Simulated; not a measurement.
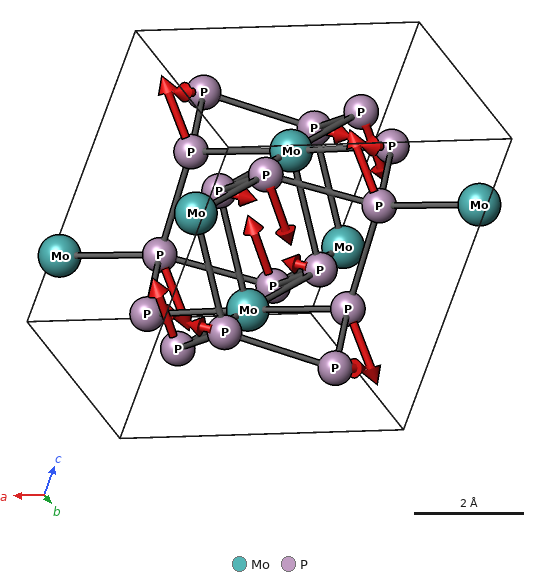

One vibrational mode of crystalline MoP4 at the zone centre. The red arrows are the displacements of the atoms (eigenvector over the root of the mass), of arbitrary overall length and sign. A ball-and-stick model of the conventional cell (2 times the calculation's cell), seen from a free direction. Lengths and directions refer to the drawn axes.

All numbers below come from an electronic-structure code, DFT PBEsol, scalar-relativistic, plane waves, PAW.

Input
```yaml
crystal:
  lattice:
    - [2.6482027656, -5.555441874, 0.0046784697]
    - [2.6482027656, 5.555441874, 0.0046784697]
    - [-2.0355274417, 0.0, 5.4114417628]
  atoms:
    - { symbol: Mo, position: [0.9417126142, 0.0582873858, 0.25] }
    - { symbol: Mo, position: [0.0582873858, 0.9417126142, 0.75] }
    - { symbol: P, position: [0.1831031448, 0.3740136279, 0.6818606072] }
    - { symbol: P, position: [0.6259863721, 0.8168968552, 0.8181393928] }
    - { symbol: P, position: [0.8168968552, 0.6259863721, 0.3181393928] }
    - { symbol: P, position: [0.3740136279, 0.1831031448, 0.1818606072] }
    - { symbol: P, position: [0.0565258428, 0.4973685179, 0.1899332877] }
    - { symbol: P, position: [0.5026314821, 0.9434741572, 0.3100667123] }
    - { symbol: P, position: [0.9434741572, 0.5026314821, 0.8100667123] }
    - { symbol: P, position: [0.4973685179, 0.0565258428, 0.6899332877] }
basis:
  ecutwfc: 420
kpoints:
  mp_grid: { grid: [8, 8, 8] }
hamiltonian:
  xc: pbesol
scf:
  occupations: { method: fermi_dirac, width: 0.15 }
output:
  eigenvalues: true
phonons:
  method: dfpt
  eigenvectors: true
```

Run as
```bash
dft run input.yaml --threads 4 --pin off --max-ram 12288MiB --backend cpu --events-out ev --progress --plain --runs-dir out
```

The frequencies depend somewhat on the k-mesh and the smearing.

Give the symmetry, activity and frequency of this mode.

This is the A_g mode at 12.7 THz, optical level 18 of 27, counted from below, Raman-active by symmetry. The Mo atoms stay at rest; atoms of one kind move against one another, with no net shift of their sublattice.

Cost: the PBEsol phonon run behind this took 18 min of wall time on 4 threads of Intel Xeon at 2.5 GHz (Skylake/Cascade Lake), with a peak memory of 5.7 GiB. The host was shared, so the time is rough. The program was a development build.
